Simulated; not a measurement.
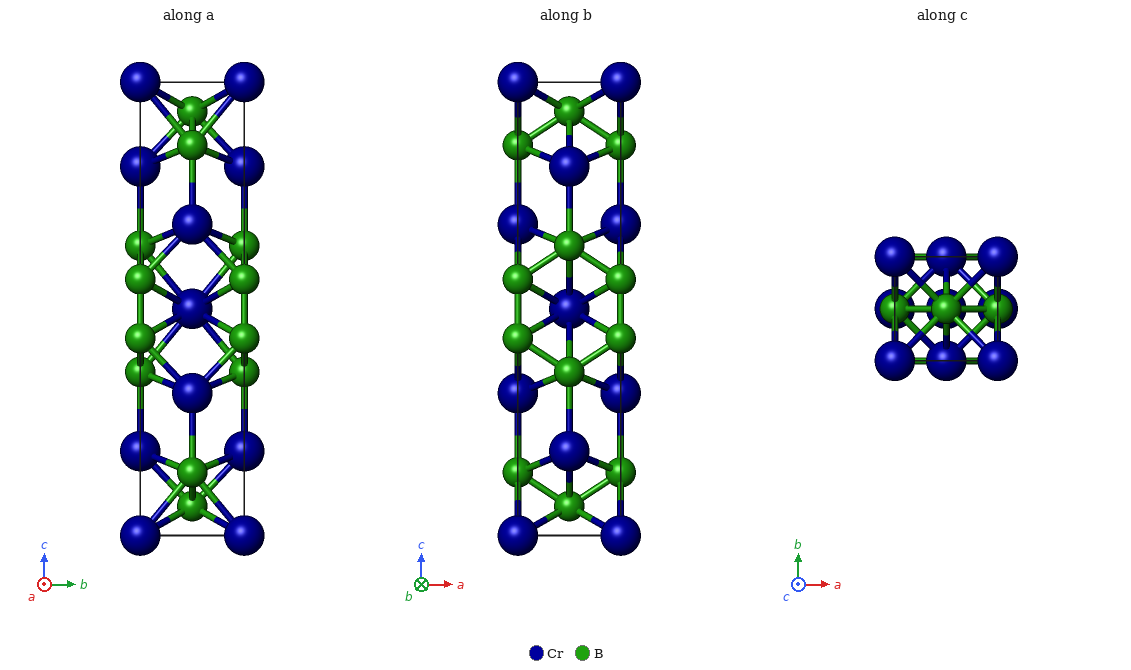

Ball-and-stick drawing of the structure, looking along the a axis, along the b axis and along the c axis. The parallelepiped is the conventional unit cell.

Cell: a = 2.95 Å, b = 2.99 Å, c = 13.02 Å, α = 90.00°, β = 90.00°, γ = 90.00°.

A stick is drawn for B–B up to 1.95 Å, B–Cr up to 2.75 Å (cut-off distances).

The composition is Cr3B4.

What lattice type does the structure have?

Answer. Body-centred orthorhombic.

Space group?

Answer. Immm (No. 71), with Cr on 4j, Cr on 2a, B on 4j and B on 4i.

What is the topology of the bonding, in broad terms?

Answer. The bonds build a three-dimensional framework.

The model was built from a structure as deposited in the Crystallography Open Database. Earlier steps of the study may have refined or changed the cell and positions. A calculation with the program used it as input.

At this level of theory the cell isn't at rest (stretched, at -7 GPa and force components up to 0.7 eV/Å), so its distances can differ from those at equilibrium, the more so the softer the solid.

Run time: the PBE single point behind this (7 atoms in its input) took 16 s (wall time) on 4 threads of Arm Neoverse V2, with a peak memory of 0.57 GiB. The host was shared with other jobs. The program was a development build.
